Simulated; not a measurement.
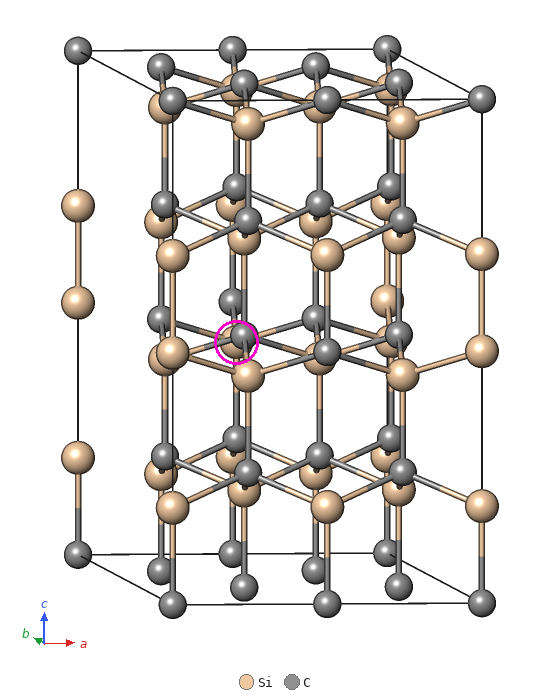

Shown here is a ball-and-stick view of the crystal, taken slightly off an axis. The box is the cell (the run's own, in a reduced setting); atoms on or close to its faces, edges and corners are drawn wherever they repeat.

Size of the cell: a = 6.15 Å, b = 8.14 Å, c = 10.10 Å, α = 90.00°, β = 90.00°, γ = 100.89°.

The bonds drawn are C–Si up to 2.17 Å, Si–Si up to 2.58 Å (cut-off distances).

The composition is Si₂₅C₂₃.

Q: What is C bonded to?

A: Each C has four Si in a tetrahedral arrangement at about 1.9 Å.

Q: In how many dimensions do the bonds extend?

A: The bonds build a three-dimensional framework.

Provenance: a structure as deposited in the Crystallography Open Database, repeated into a supercell with a point defect put in. Earlier steps of the study may have refined or changed the cell and positions. The program was used for an electronic-structure calculation on it.

At this level of theory the cell isn't at rest (compressed, at 14 GPa and force components up to 10.5 eV/Å), so its distances can differ from those at equilibrium, the more so the softer the solid.

The run behind this (48 atoms in its input) took 3.1 min on one thread of Arm Neoverse V1, with a peak memory of 1.2 GiB. Launch command: `dft run input.yaml --threads 1 --pin off --max-ram 3072MiB --backend cpu --events-out ev --progress --plain --runs-dir out`. The host was shared, so the time is rough. The program was a development build.
